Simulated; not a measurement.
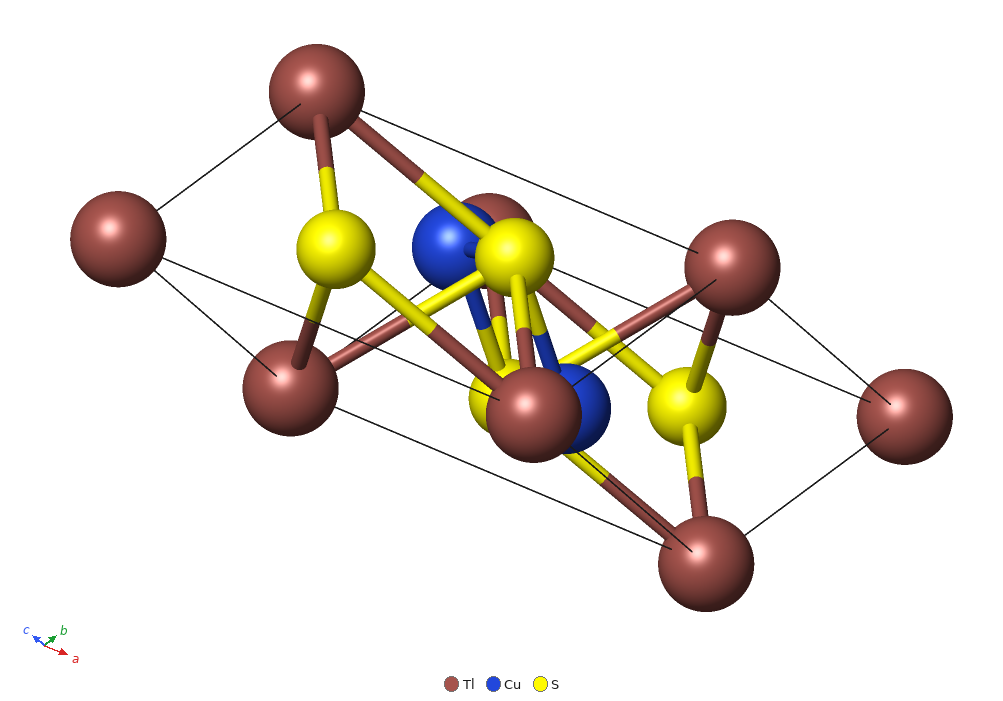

Shown here is a ball-and-stick view of the crystal, taken slightly off an axis. Thin lines show the simulation cell, with boundary atoms drawn in all their periodic places.

The run was set up as follows:
```yaml
crystal:
  lattice:
    - [-1.8479744217, 1.8479744217, 6.6967512941]
    - [1.8479744217, -1.8479744217, 6.6967512941]
    - [1.8479744217, 1.8479744217, -6.6967512941]
  atoms:
    - { symbol: Tl, position: [0.0, 0.0, 0.0] }
    - { symbol: Cu, position: [0.75, 0.25, 0.5] }
    - { symbol: Cu, position: [0.25, 0.75, 0.5] }
    - { symbol: S, position: [0.3545594893, 0.3545594893, 0.0] }
    - { symbol: S, position: [0.6454405107, 0.6454405107, 0.0] }
basis:
  ecutwfc: 420
kpoints:
  mp_grid: { grid: [14, 14, 14] }
  band_path:
    path:
      - [[0.0, 0.0, 0.0], [0.0, 0.0, 0.5], [0.25, 0.25, 0.25], [0.0, 0.5, 0.0], [0.0, 0.0, 0.0], [0.5, 0.5, -0.5], [0.26903722, 0.73096278, -0.26903722]]
      - [[-0.26903722, 0.26903722, 0.26903722], [0.0, 0.0, 0.0]]
      - [[0.0, 0.0, 0.5], [-0.03807444, 0.03807444, 0.5]]
      - [[0.5, 0.5, -0.03807444], [0.5, 0.5, -0.5]]
    npoints: 14
hamiltonian:
  xc: pbesol
scf:
  occupations: { method: gaussian, width: 0.1 }
  n_extra_bands: 12
output:
  forces: true
  stress: true
  eigenvalues: true
  populations: true
  dos: { projected: true, de: 0.02, nscf_kmesh: { grid: [21, 21, 21] } }
  bader: true
  write_density: true
  write_potential: true
  elf: true
  volumetric_format: npy
```
Run as:
```sh
dft run input.yaml --threads 1 --pin off --max-ram 2560MiB --backend cpu --events-out ev --progress --plain --runs-dir out
```

Theory: DFT PBEsol, scalar-relativistic, plane waves, PAW. Numerical settings: plane waves to 420 eV, a 14×14×14 grid in reciprocal space, Gaussian smearing of 0.1 eV, no spin polarisation.

What are the atomic charges by Bader's partition?

Answer. Tl +0.59 e; Cu +0.45 e; S -0.75 e.

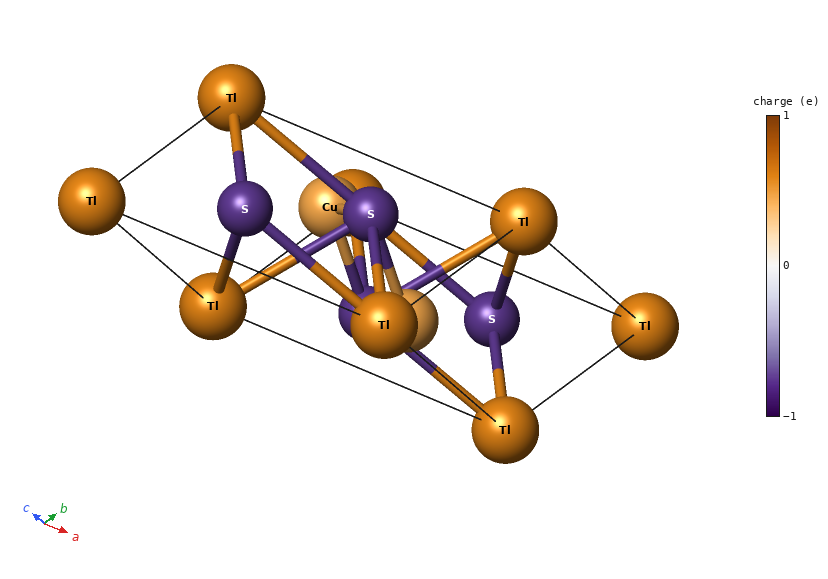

The atoms coloured by those charges.

The structure comes from a structure as deposited in the Crystallography Open Database. Earlier steps of the study, as a rule a relaxation of our own, may have changed the cell and positions, so they can lie some per cent off the listed ones. It was the input of a calculation with the program.

Cost: the PBEsol single point behind this (5 atoms in its input) took 3.8 min on one thread of Arm Neoverse V2, with a peak memory of 1.7 GiB. The host was shared with other jobs. The program was a development build.
